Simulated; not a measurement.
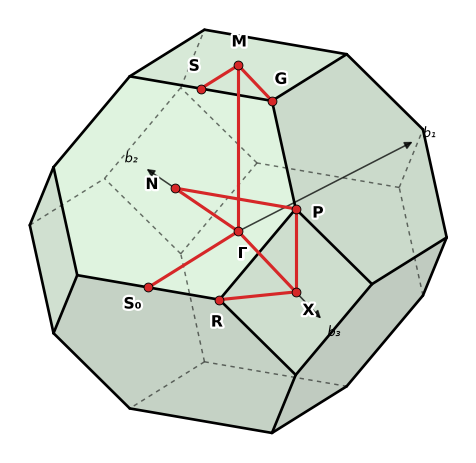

Crystal: SnP, a calculation's input that goes back to an entry of the Crystallography Open Database (an earlier step may have relaxed or displaced it). The first Brillouin zone and its special points. All values are computed from the atomic coordinates in the standard setting (tolerance 0.002 Å).

Space group I4mm, No. 107; a = 3.831 Å, b = 3.831 Å, c = 5.963 Å, α = 90.00°, β = 90.00°, γ = 90.00°.

Labels and path follow the convention of Hinuma et al. (2017), as computed by seekpath; the arrows show the directions of the reciprocal primitive vectors b₁, b₂, b₃, in which coordinates are given; lengths include the factor 2π.

Q: List the special points with their coordinates and distances from Γ.

A:
| point | k₁ | k₂ | k₃ | length of k (1/Å) |
| --- | --- | --- | --- | --- |
| Γ | 0 | 0 | 0 | 0.000 |
| M | 1/2 | 1/2 | −1/2 | 1.054 |
| X | 0 | 0 | 1/2 | 1.160 |
| P | 1/4 | 1/4 | 1/4 | 1.274 |
| N | 0 | 1/2 | 0 | 0.975 |
| S₀ | −0.353 | 0.353 | 0.353 | 1.159 |
| S | 0.353 | 0.647 | −0.353 | 1.159 |
| R | −0.206 | 0.206 | 1/2 | 1.255 |
| G | 1/2 | 1/2 | −0.206 | 1.255 |

Q: What is the zone's volume?

A: (2π)³ over the primitive cell's volume of 43.76 Å³: 5.67 Å⁻³.

The r2SCAN single point behind this (2 atoms in its input) was stopped at its time limit after 43 s of wall time on one thread (processor not recorded). Launch command: `dft run input.yaml --threads 1 --pin off --max-ram 1228MiB --backend cpu --events-out ev --progress --plain --runs-dir out`. The program was a development build.
